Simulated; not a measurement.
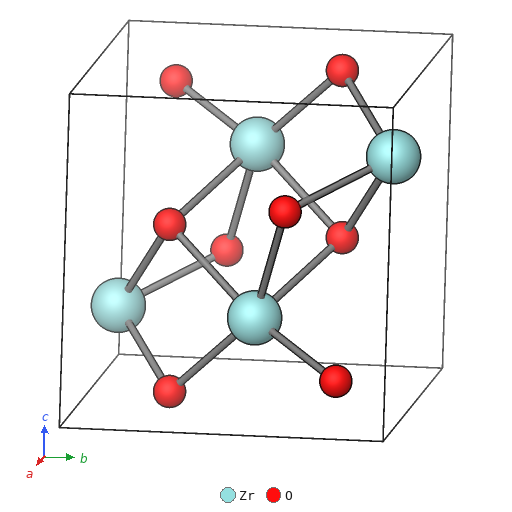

System: ZrO₂, space group P2_1/c (No. 14). The picture shows the conventional cell.

Input file:
```
crystal:
  lattice:
    - [5.1283767298, 0.0, -0.019847038]
    - [0.0, 5.2109857707, 0.0]
    - [-0.8647509451, 0.0, 5.2249936539]
  atoms:
    - { symbol: Zr, position: [0.2771781491, 0.0432604914, 0.2093886819] }
    - { symbol: Zr, position: [0.7228218509, 0.5432604914, 0.2906113181] }
    - { symbol: Zr, position: [0.7228218509, 0.9567395086, 0.7906113181] }
    - { symbol: Zr, position: [0.2771781491, 0.4567395086, 0.7093886819] }
    - { symbol: O, position: [0.4486345779, 0.7577073982, 0.4796018019] }
    - { symbol: O, position: [0.5513654221, 0.2577073982, 0.0203981981] }
    - { symbol: O, position: [0.5513654221, 0.2422926018, 0.5203981981] }
    - { symbol: O, position: [0.4486345779, 0.7422926018, 0.9796018019] }
    - { symbol: O, position: [0.0699114107, 0.3363029494, 0.3414538842] }
    - { symbol: O, position: [0.9300885893, 0.8363029494, 0.1585461158] }
    - { symbol: O, position: [0.9300885893, 0.6636970506, 0.6585461158] }
    - { symbol: O, position: [0.0699114107, 0.1636970506, 0.8414538842] }
kpoints:
  mp_grid: { grid: [4, 4, 4] }
hamiltonian:
  xc: pbesol
scf:
  occupations: { method: fixed }
phonons:
  method: dfpt
  dielectric: true
  qpoints: [[0, 0, 0]]
  rigid_motions: translations
```

Launched with:
```bash
dft run input.yaml --threads 4 --pin off --max-ram 7372MiB --backend cpu --events-out ev --progress --plain --runs-dir out
```

Method: perturbation theory at the zone centre of a relaxed insulator, optical modes (intensities summed over a level), dielectric tensors and Born charges, a negative frequency is imaginary, spin-unpolarised plane waves. Level: PBEsol.

| setting | value |
| --- | --- |
| periodic directions | 3 |
| potentials | PAW |
| wave cutoff | 420 eV |
| k mesh | 4×4×4 |

Predict the infrared spectrum of the zone-centre phonons.

The strongest infrared line is at 309.5 cm⁻¹, followed by 349.0 (77 % of it), 390.9 (72 % of it) and 475.9 (43 % of it).

```tsv
frequency (cm⁻¹)	infrared ((debye/Å)²/amu)
106.5	0
168.2	0
174.3	0
175.4	0.067
183.2	0
219.7	0
219.9	17.2
238.5	0.014
249.2	19.1
296.8	2.54
307.8	0
309.5	72
312.7	0
324.7	0
337.8	0
341.4	30.1
349.0	55.1
375.9	0
377.8	0
390.9	52.1
404.5	30.7
459.8	0
468.8	18.7
475.9	30.8
480.7	0
525.7	0
536.8	0
561.6	14.5
592.4	0
618.5	0
626.5	0.125
703.6	18.2
736.7	0
```

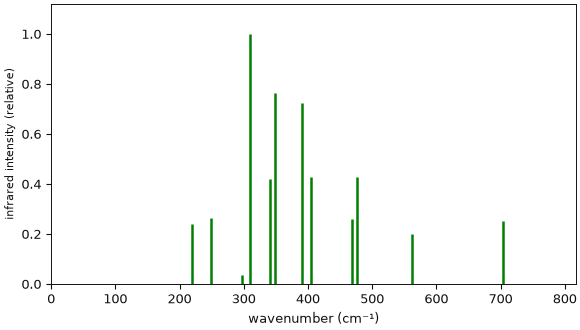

The spectrum is scaled to its strongest line. These are zero-field (TO) frequencies; inactive modes don't show.

Run time: the PBEsol phonon run behind this took 5.5 min (wall time) on 4 threads of Arm Neoverse N1, with a peak memory of 1.9 GiB. The host was shared, so the time is rough. The program was a development build.
